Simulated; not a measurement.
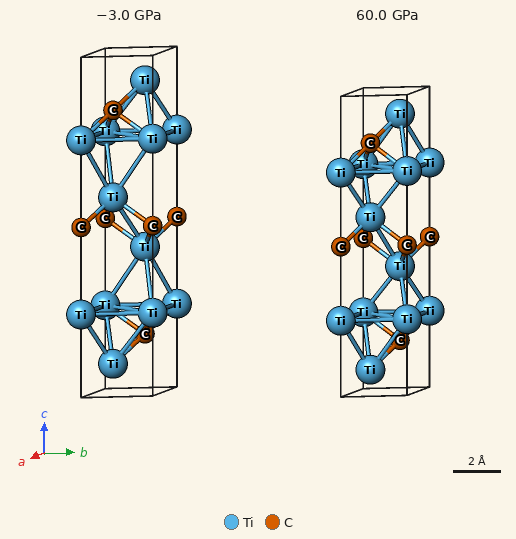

A crystal of Ti$_{2}$C (set up in R-3m), relaxed (cell and atoms) at several target pressures. The picture shows the first and the last member. A ball-and-stick model of the conventional cell (3 times the calculation's cell), seen slightly off an axis. Lengths and directions refer to the drawn axes.

Computed with an electronic-structure code: DFT PBE, scalar-relativistic, plane waves, PAW. Settings: plane-wave cutoff 420 eV; k-point mesh 15 × 15 × 15 at −3.0 to 15.0, 18 × 18 × 18 at 30.0 and 60.0 GPa; occupations gaussian; smearing width 0.1 eV; no spin polarisation; cell and atoms relaxed; force threshold 0.008 eV/Å.

```csv
pressure (GPa),volume (Å³/atom),a (Å),c (Å)
−3.0,13.574,3.103,14.648
0.0,13.252,3.084,14.484
3.0,?,?,?
8.0,12.565,3.038,14.150
15.0,12.096,3.005,13.920
30.0,11.328,2.949,13.537
60.0,10.242,2.869,12.934
```

**Estimate the missing row from the others, and compare with the calculation.**

Murnaghan's form V = V₀(1 + B′P/B₀)^(−1/B′), with V₀ = 13.252 Å³ from the row at zero pressure, fits the other rows with B₀ = 138 GPa and B′ = 3.81 (largest miss 0.018 Å³). At 3.0 GPa it gives 13.252 × (1 + 3.81 × 3.0/138)^(−1/3.81) = 12.978 Å³ per atom. The calculation gives 12.971 Å³/atom (a = 3.065 Å, c = 14.346 Å). The estimate is 0.007 Å³/atom too high. From the first member to the last: Ti–Ti 3.163 → 2.647 Å, Ti–Ti 3.103 → 2.869 Å, C–Ti 2.122 → 2.001 Å.

The whole series:

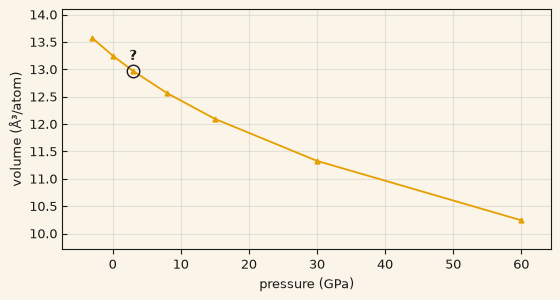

Time and hardware: 7 of the runs behind this (inputs of 3 atoms) needed 68 s to 3.1 min of wall time each (median 2.2 min), on one thread of Intel Xeon 6975P-C (Granite Rapids), where recorded. Among them: PBE cell relaxation, 68 s. Some hosts were shared, so the times are rough. The program was a development build.
